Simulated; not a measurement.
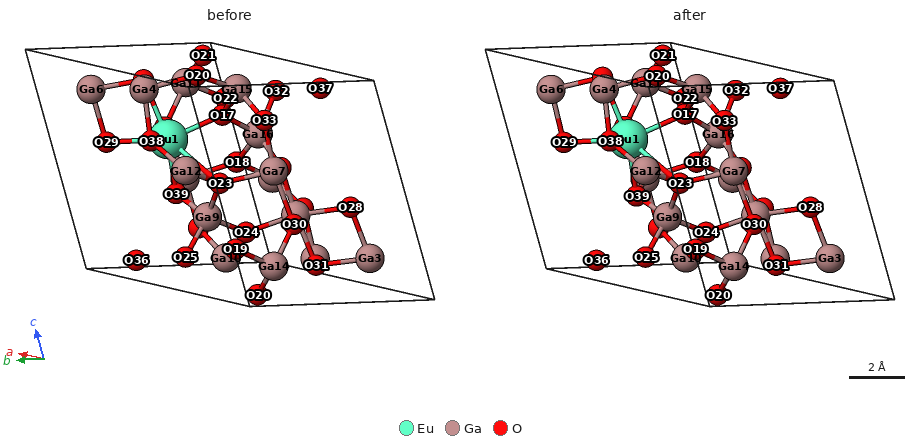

The structure of a defect cell of composition EuGa15O24 (cell charge −1) before (left) and after (right) a relaxation, at one scale.

Style: ball-and-stick. Shown: the cell of the calculation, from a free direction.

Theory: DFT PBE+U, scalar-relativistic, plane waves, PAW. Settings: plane-wave cutoff 420 eV; k-point mesh 2 × 2 × 2; occupations gaussian; smearing width 0.02 eV; mesh shifted by (0.5, 0.5, 0.5); U Eu 6.0 eV; collinear spin; atoms relaxed in a fixed cell; force threshold 0.03 eV/Å; at most 40 steps.

Q: What changed between the two?

A: The largest moves, 0.10 Å, are those of O atoms. Largest moves by element: O 0.10 Å, Ga 0.01 Å. Eu stays in place. The cell stays as it was. Near-neighbour distances that change, for instance: Eu–O 2.348 → 2.448 Å, Eu–O 2.172 → 2.271 Å, Eu–O 2.219 → 2.318 Å, Eu–O 2.383 → 2.481 Å. Among the angles between lasting bonds that change: O–Ga–O 86.6° → 92.2°, O–Ga–O 88.0° → 93.5°, O–Ga–O 91.5° → 97.0°. The energy falls by 0.385 eV per cell of the calculation in 4 geometry steps. Largest force component: 1.7 eV/Å at the start, 0.021 eV/Å at the end.

Limits of the set-up: the periodic images lie only 7.6 Å apart, so the values are limited by the cell's size; the cell is charged, on a uniform background, and energies carry no finite-size correction.

Run time: the PBE+U relaxation behind this (40 atoms in its input) took 2.5 min on 8 threads of Arm Neoverse V2, with a peak memory of 3.8 GiB. The command was `dft run input.yaml --threads 8 --pin off --max-ram 16384MiB --backend cpu --events-out ev --progress --plain --runs-dir out`. The host was shared with other jobs. The program was a development build.
